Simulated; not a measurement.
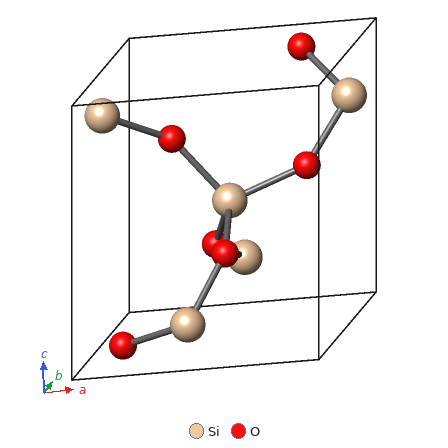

System: SiO₂, space group P3_121 (No. 152). The picture shows the cell.

Structure:
```yaml
crystal:
  lattice:
    - [4.26245, -2.46090, 0.00000]
    - [4.26245, 2.46090, 0.00000]
    - [0.00000, 0.00000, 5.41684]
  atoms:
    - { symbol: Si, position: [0.46900, 0.00010, 0.16667] }
    - { symbol: Si, position: [0.53079, 0.46921, 0.50000] }
    - { symbol: Si, position: [0.99990, 0.53100, 0.83333] }
    - { symbol: O, position: [0.26869, 0.58688, 0.71525] }
    - { symbol: O, position: [0.85548, 0.41331, 0.61808] }
    - { symbol: O, position: [0.58669, 0.14452, 0.38192] }
    - { symbol: O, position: [0.14433, 0.26894, 0.04860] }
    - { symbol: O, position: [0.41312, 0.73131, 0.28475] }
    - { symbol: O, position: [0.73106, 0.85567, 0.95140] }
```

Method: homogeneous strain of a crystal along one Voigt pattern with engineering shear, fractional coordinates fixed, by plane-wave density functional theory with PAW datasets, free energies less that of the undisturbed cell, pressure positive in compression; scalar-relativistic. Level: r2SCAN, no spin polarisation.

wave cutoff 500 eV; k mesh 6×6×4; occupations Gaussian; smearing width 0.05 eV; k shift (0, 0, 0) (mesh steps); start relaxed; strain pattern (0, 1, 0, 0, 0, 0) (xx yy zz yz xz xy with engineering shear).

Predict the energy change, tensile stress summed over the strain pattern, pressure and gap on the k mesh against strain. The strain takes the values −0.020, −0.015, −0.010, 0.000, 0.005, 0.010, 0.015, 0.020.

The energy rises on both sides of the starting structure, which is therefore a minimum along this path. The energy change is 5.75 meV/atom at strain −0.020 and 5.39 meV/atom at 0.020; the lowest computed point is at strain 0.000 (0.00 meV/atom). The tensile stress summed over the strain pattern rises from −7.4 GPa at strain −0.020 to 6.7 GPa at 0.020, and changes sign near 0.000. The pressure falls from 4.219 GPa at strain −0.020 to −3.777 GPa at 0.020, and changes sign near 0.000.

```json
{"strain": "-0.020", "energy change (meV/atom)": "5.75", "tensile stress summed over the strain pattern (GPa)": "-7.4", "pressure (GPa)": "4.219", "gap on the k mesh (eV)": "6.735"}
{"strain": "-0.015", "energy change (meV/atom)": "3.20", "tensile stress summed over the strain pattern (GPa)": "-5.5", "pressure (GPa)": "3.120", "gap on the k mesh (eV)": "6.702"}
{"strain": "-0.010", "energy change (meV/atom)": "1.41", "tensile stress summed over the strain pattern (GPa)": "-3.6", "pressure (GPa)": "2.051", "gap on the k mesh (eV)": "6.668"}
{"strain": "0.000", "energy change (meV/atom)": "0.00", "tensile stress summed over the strain pattern (GPa)": "0.0", "pressure (GPa)": "0.000", "gap on the k mesh (eV)": "6.597"}
{"strain": "0.005", "energy change (meV/atom)": "0.34", "tensile stress summed over the strain pattern (GPa)": "1.7", "pressure (GPa)": "-0.984", "gap on the k mesh (eV)": "6.559"}
{"strain": "0.010", "energy change (meV/atom)": "1.37", "tensile stress summed over the strain pattern (GPa)": "3.4", "pressure (GPa)": "-1.941", "gap on the k mesh (eV)": "6.521"}
{"strain": "0.015", "energy change (meV/atom)": "3.06", "tensile stress summed over the strain pattern (GPa)": "5.1", "pressure (GPa)": "-2.872", "gap on the k mesh (eV)": "6.481"}
{"strain": "0.020", "energy change (meV/atom)": "5.39", "tensile stress summed over the strain pattern (GPa)": "6.7", "pressure (GPa)": "-3.777", "gap on the k mesh (eV)": "6.440"}
```

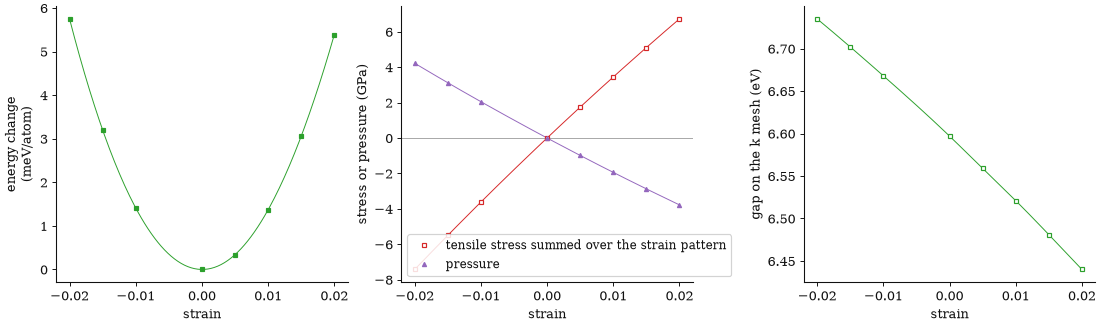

Time and hardware: 8 of the runs behind this (r2SCAN single point; inputs of 9 atoms) took 20 to 27 s of wall time each (median 20 s), on 2 threads of Arm Neoverse V2. Launch command: `dft run input.yaml --threads 2 --pin off --max-ram 5120MiB --backend cpu --events-out ev --progress --plain --runs-dir out`. The hosts were shared with other jobs. The program was a development build.
